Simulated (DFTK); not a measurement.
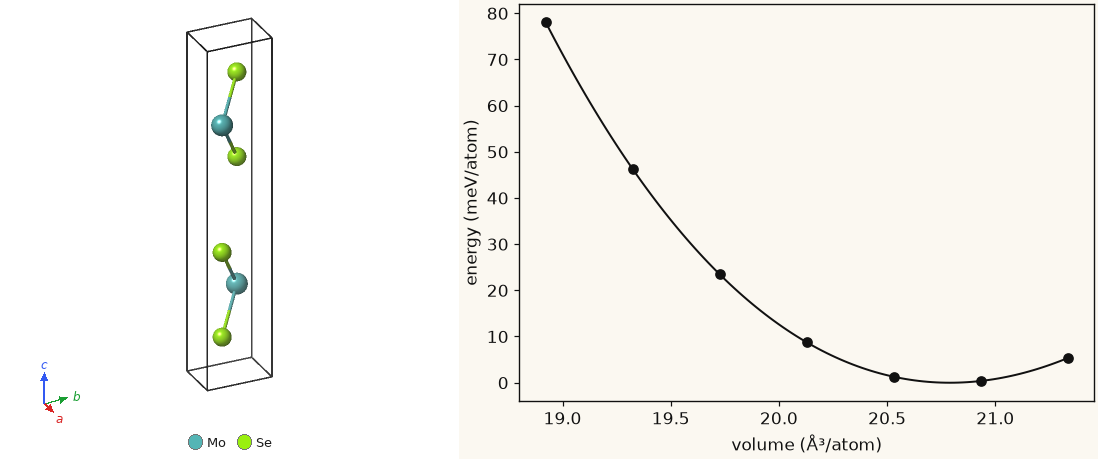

Plotted: energy against volume for MoSe₂, space group P6_3/mmc (No. 194). The conventional cell is drawn beside the plot.

The given structure:
```cif
data_structure
_symmetry_space_group_name_H-M 'P 1'
_symmetry_Int_Tables_number 1
_cell_length_a 3.2880
_cell_length_b 3.2880
_cell_length_c 12.9000
_cell_angle_alpha 90.000
_cell_angle_beta 90.000
_cell_angle_gamma 120.000
_cell_volume 120.78
loop_
_atom_site_label
_atom_site_type_symbol
_atom_site_fract_x
_atom_site_fract_y
_atom_site_fract_z
_atom_site_occupancy
Mo1 Mo 0.66667 0.33333 0.75000 1
Mo2 Mo 0.33333 0.66667 0.25000 1
Se1 Se 0.66667 0.33333 0.37500 1
Se2 Se 0.33333 0.66667 0.87500 1
Se3 Se 0.66667 0.33333 0.12500 1
Se4 Se 0.33333 0.66667 0.62500 1
```

How it was computed, with DFTK 0.8.2: plane-wave DFT, no spin polarisation; energies at scaled volumes of the given cell, shape and fractions fixed, counted from the fit's minimum, third-order Birch-Murnaghan fit. Level: AM05.

- k mesh: 5×5×1
- occupations: Fermi–Dirac
- smearing width: 0.05 eV
- potentials: sg15 pbe 1.2
- wave cutoff: 952.4 eV

From this curve and the settings, what does the calculation give for the pressure at the same points?

The pressure falls from 14.58 GPa at volume 18.92 Å³/atom to −3.08 GPa at 21.34 Å³/atom, and changes sign near 20.79 Å³/atom.

```tsv
volume (Å³/atom)	pressure (GPa)
18.92	14.58
19.32	10.80
19.73	7.41
20.13	4.35
20.53	1.61
20.93	-0.86
21.34	-3.08
```

Caveats: coarse k mesh; the atomic fractions, and in a volume scan the shape, are frozen while scaling, which makes layered, chain and framework solids too stiff.

Run time: the AM05 equation of state behind this (6 atoms in its input) took 10 min (wall time) on one thread of Intel Xeon Platinum 8488C (Sapphire Rapids). Launch command: `julia --threads=1 run.jl`. The host was shared with other jobs.
